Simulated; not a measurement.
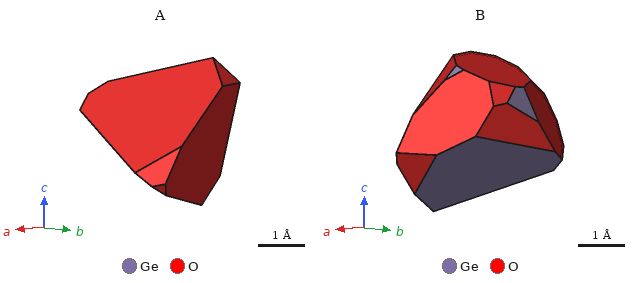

Computed Voronoi cells of the 2 sites of this structure, drawn to one scale and in one orientation; each face has the colour of the neighbour behind it.

GeO2, space group P3_121 (No. 152), a = 5.108 Å, b = 5.108 Å, c = 5.735 Å, α = 90.00°, β = 90.00°, γ = 120.00°

```csv
site,Wyckoff,x,y,z
Ge,3a,0.4587,0.0000,0.3333
O,6c,0.4026,0.2926,0.2369
```

Source: coordinates from a relaxation at fixed volume with the program, DFT r2SCAN, scalar-relativistic, plane waves, PAW.

Which cell belongs to which site?

Answer. A is Ge (4 faces above 1 % of the solid angle, 8.9 Å³, facing only O); B is O (14 faces above 1 % of the solid angle, 17.1 Å³, facing O 50 %, Ge 50 %).

The r2SCAN fixed-volume relaxation behind this (9 atoms in its input) needed 69 s (wall time) on 2 threads of Arm Neoverse V2, with a peak memory of 0.69 GiB. The host was shared with other jobs. The program was a development build.
